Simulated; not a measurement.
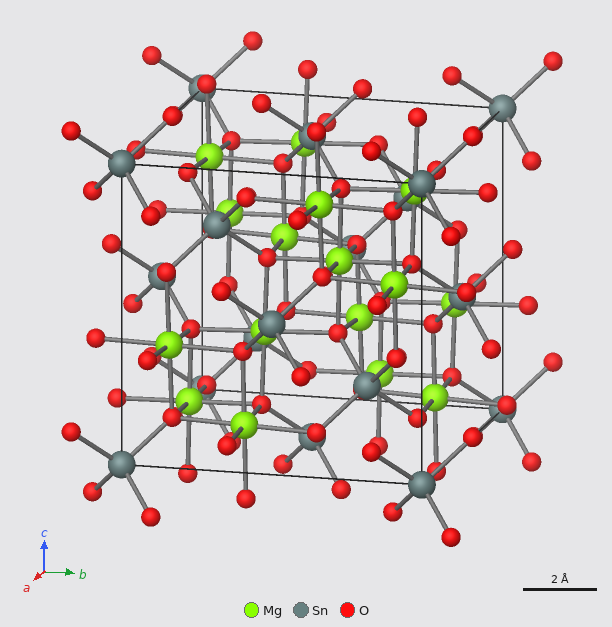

An orthographic ball-and-stick view of the structure, slightly off an axis. Atoms at the boundary of the conventional unit cell (the box) are drawn once for each face, edge or corner they touch. Some atoms of the next cells are drawn as well.

A stick is drawn for Mg–O up to 2.62 Å, O–Sn up to 2.48 Å (cut-off distances).

The composition is Mg2SnO4.

Question: Identify the structure type.

Answer: Spinel.

Question: What is O bonded to?

Answer: Each O has three Mg and one Sn (about 2.1 Å to Mg, 2.0 Å to Sn).

Question: What is Mg bonded to?

Answer: Six O in an octahedral arrangement at about 2.1 Å.

Question: Describe the connectivity.

Answer: The bonds build a three-dimensional framework.

It goes back to a structure listed in the Materials Project. Earlier steps of the study may have refined or changed the cell and positions. It was run through an electronic-structure code as a DFT input.

At this level of theory the cell isn't at rest (compressed, at 6 GPa), so its distances can differ from those at equilibrium, the more so the softer the solid.

Timing: the PBE band structure behind this (14 atoms in its input) took 6.5 s (wall time) on one NVIDIA H100 GPU, with 2 threads of AMD EPYC 7R13 (Zen 3). The host was shared, so the time is rough. The program was a development build.
